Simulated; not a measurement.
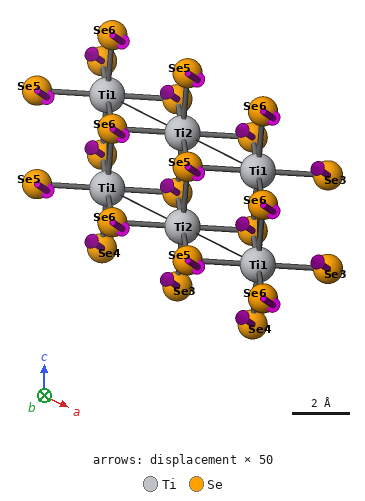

This is a relaxation of solid TiSe2 (set up in C2/m). The starting structure is drawn; purple arrows show the displacements (the part carried along by the change of the cell is left out), magnified 50 times.

The picture is a ball-and-stick view of the cell of the calculation, seen along the b axis.

Case: film's bulk on the substrate's plane, third vector and atoms relaxed.

Method: DFT LDA, scalar-relativistic, plane waves, PAW. Set-up: plane-wave cutoff 420 eV; k-point mesh 6 × 6 × 12; occupations gaussian; smearing width 0.1 eV; no spin polarisation; cell relaxed at fixed a, b, gamma; force threshold 0.01 eV/Å; at most 50 steps.

> Atoms of which element are displaced furthest, and by how much?

Selenium: up to 0.027 Å, against 0.000 Å for titanium.

> Describe the change and its energy.

The largest moves relative to the cell, 0.027 Å, are those of Se3, Se4, Se5 and Se6. Se6 goes along [1 2 0]. Ti stays in place. The drawn cell changes as follows: a = b unchanged at 6.863 Å, c 3.403 → 3.428 Å (+0.7 %), α 75.4° → 75.5°, β 120.3° → 120.0°; the volume changes by +1.0 %. Some distances before and after: Ti1–Se3 2.527 → 2.514 Å. The space group (tolerance 0.01 Å) goes from C2/m (No. 12) to P-3m1 (No. 164). After 2 accepted moves (4 points after the start) the energy has fallen by 2.4 meV per atom. Largest force component: 0.24 eV/Å at the start, 0.0064 eV/Å at the end. The pressure goes from −0.96 to −0.39 GPa. The line search rejected the trial step at point 1 of the run, counted from 0. The SCF was repeated once at an unchanged geometry on a basis and grid sized afresh for the cell, which shifted the energy by less than 0.05 meV per atom at most.

Cost: the LDA cell relaxation behind this (6 atoms in its input) needed 59 s of wall time on 8 threads of Arm Neoverse V1, with a peak memory of 1.3 GiB. Command: `dft run input.yaml --threads 8 --pin off --max-ram 20480MiB --backend cpu --events-out ev --progress --plain --runs-dir out`. The host was shared with other jobs. The program was a development build.
